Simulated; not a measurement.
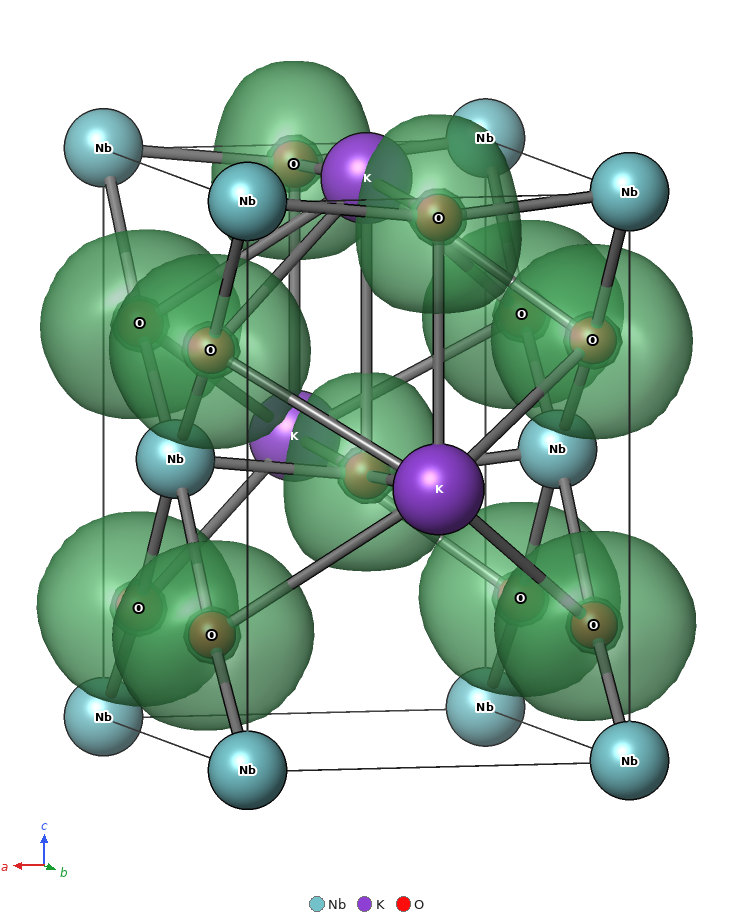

*KNbO$_{3}$. Isosurface of the ELF at 0.6 (green), seen at an oblique angle. Core shells and regions of very low density are left out. Sticks mark near contacts.*

Space group Amm2.

Level of theory: DFT, PAW plane waves, r2SCAN.

Core electrons are frozen (PAW), and the valence fields are smoothed inside the atomic spheres.

```xyz
10
Lattice="0.0000 3.9662 0.0000 5.7150 0.0000 0.0000 0.0000 0.0000 -5.7419" Properties=species:S:1:pos:R:3 pbc="T T T"
Nb    2.8575    0.0000   -2.8863
Nb    0.0000    0.0000   -0.0154
K     2.8575    1.9831   -5.6735
K     0.0000    1.9831   -2.8026
O     0.0000    1.9831   -5.5447
O     2.8575    1.9831   -2.6738
O     1.4493    0.0000   -4.1214
O     4.3068    0.0000   -1.2505
O     4.2657    0.0000   -4.1214
O     1.4082    0.0000   -1.2505
```

### Where are the electrons localised?

At this value the surface marks out six regions wrapped around O (the valence shell of each), counted in one cell of 10 atoms. Any copies at cell faces, edges or corners count once.

Values along some short contacts:
Nb–O (1.87 Å): the ELF peaks at about 0.80 in the valence shell of O, 0.5 Å from its nucleus, and drops to about 0.30 between the two atoms (no localised pair shows between them). K–O (2.74 Å): the ELF is about 0.05 at the midpoint: a largely ionic contact.

### How much charge does the calculation move between the atoms?

Electrons move from Nb towards O. Bader charges: Nb +2.85, K +0.84 and O −1.23 e.

The run behind this (5 atoms in its input) took 3.1 min of wall time on 2 threads (processor not recorded). Launch command: `dft run input.yaml --threads 2 --pin off --max-ram 3584MiB --backend cpu --events-out ev --progress --plain --runs-dir out`. The program was a development build.
